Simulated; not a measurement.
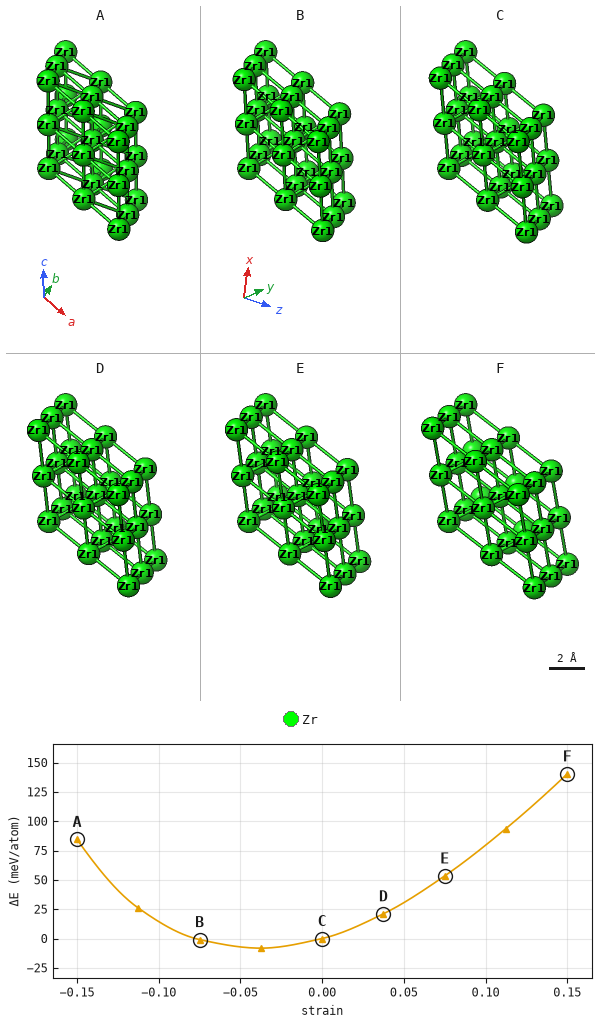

A scan of crystalline Zr (Im-3m): the cell is strained along z alone, with the atoms kept at their fractional coordinates. x, y and z are the Cartesian axes of the input. The lettered frames are marked on the plot. The picture is a ball-and-stick view of the cell of the calculation, repeated 2 × 2 × 2 with one cell outlined, seen slightly off an axis.

Method: DFT r2SCAN, scalar-relativistic, plane waves, PAW. Set-up: plane-wave cutoff 500 eV; k-point mesh 18 × 18 × 18; occupations gaussian; smearing width 0.15 eV; no spin polarisation. Energies (free energies at the smearing named) are counted from the cell as listed in its source, which wasn't relaxed.

Question: Read off the main features of the energy profile.

Answer: Of the computed points the lowest is at the strain −0.0375, −8.2 meV/atom. At the ends of the scan the energy is 84.5 meV/atom (−0.15) and 140.3 meV/atom (0.15). The unrelaxed reference is under a pressure of −2.7 GPa, which tilts the curve. The distortion takes the space group from Im-3m to I4/mmm. At the strain −0.15 the cell of the drawing goes a 3.135 → 2.986 Å, b 3.135 → 2.986 Å, c 3.135 → 2.986 Å, α 109.5° → 105.4°, β 109.5° → 105.4°, γ 109.5° → 118.0°.

The computed points:

```csv
strain,ΔE (meV/atom)
−0.1500,84.5
−0.1125,26.0
−0.0750,−0.9
−0.0375,−8.2
0.0000,0.0
0.0375,21.1
0.0750,53.3
0.1125,93.7
0.1500,140.3
```

Run times: 9 of the runs behind this (r2SCAN single point) took 5.1 to 17 s of wall time each (median 12 s), on one thread (processor not recorded). The program was a development build.
